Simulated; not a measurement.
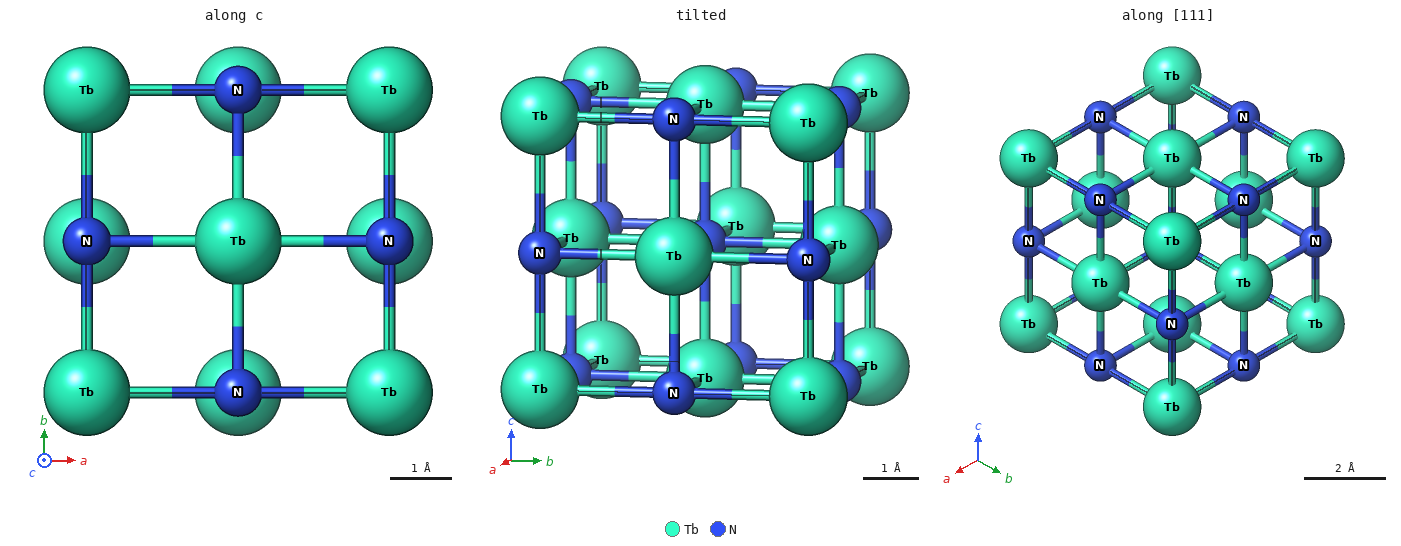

We look at a ball-and-stick model of the crystal along the c axis, slightly off an axis and along [111]. Atoms at the boundary of the conventional unit cell (the box) are drawn once for each face, edge or corner they touch.

Cell dimensions are a = 5.030 Å, b = 5.030 Å, c = 5.030 Å, α = 90.00°, β = 90.00°, γ = 90.00°.

**What ratio of elements does the structure have?**

TbN. The cell holds 4 Tb, 4 N, counting shared atoms by their share.

**What is the Hermann-Mauguin symbol of the space group?**

Fm-3m (No. 225), with Tb on 4a and N on 4b.

**What does the coordination shell of N look like?**

Six Tb in an octahedral arrangement at about 2.5 Å.

**Describe the bonded network.**

The bonds build a three-dimensional framework.

The cell started as a structure as deposited in the Crystallography Open Database. The cell was then strained or its atoms displaced on purpose. It was run through an electronic-structure code as a DFT input.

At this level of theory the cell isn't at rest (stretched, at -9 GPa), so its distances can differ from those at equilibrium, the more so the softer the solid.

The run behind this (2 atoms in its input) took 1.8 min of wall time on one thread (processor not recorded). The program was a development build.
